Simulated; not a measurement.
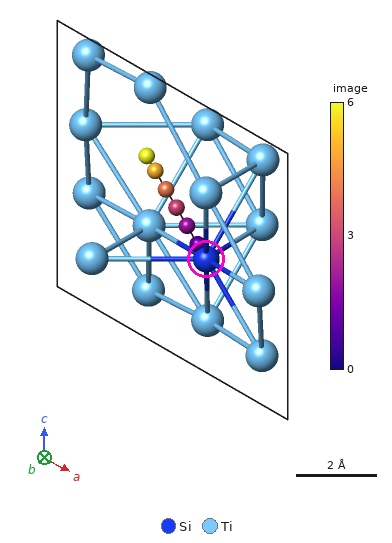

A search for the minimum-energy path of a defect cell of composition Ti₁₄Si (15 atoms in the cell) by the nudged elastic band. Images are numbered from 0 (start) to 6 (end). The start is drawn whole; smaller spheres mark the moving atoms (Si) in the later images, joined by lines and coloured by the number of the image. The picture is a ball-and-stick view of the simulation cell (origin moved), seen along the b axis. The moving atom is ringed, with any periodic copies. Bonds to atoms that aren't drawn are left out.

Method: DFT PBE, scalar-relativistic, plane waves, PAW. Run with plane-wave cutoff 420 eV; k-point mesh 4 × 4 × 4; Gaussian smearing 0.1 eV; 5 movable images; climbing image.

Q: What moves, how far, and at what cost in energy?

A: The Si atom travels furthest, 3.01 Å from end to end, along [−1 0 1], on a straight line. At the highest image its nearest neighbour (Ti) is 2.66 Å away, against 2.77 Å at the start, and the surrounding atoms stand up to 0.19 Å off the mean of their end positions. The two ends have the same energy, and the highest point, image 3, lies 1.43 eV above the start. The band converged in 5 iterations, with a climbing image at the top.

Limits of the set-up: the periodic images lie only 7.1 Å apart, so the values are limited by the cell's size.

The run took 12 min on 4 threads of Intel(R) Xeon(R) Platinum 8375C CPU @ 2.90GHz (Ice Lake), with other jobs on the host, peak memory 3.9 GiB.
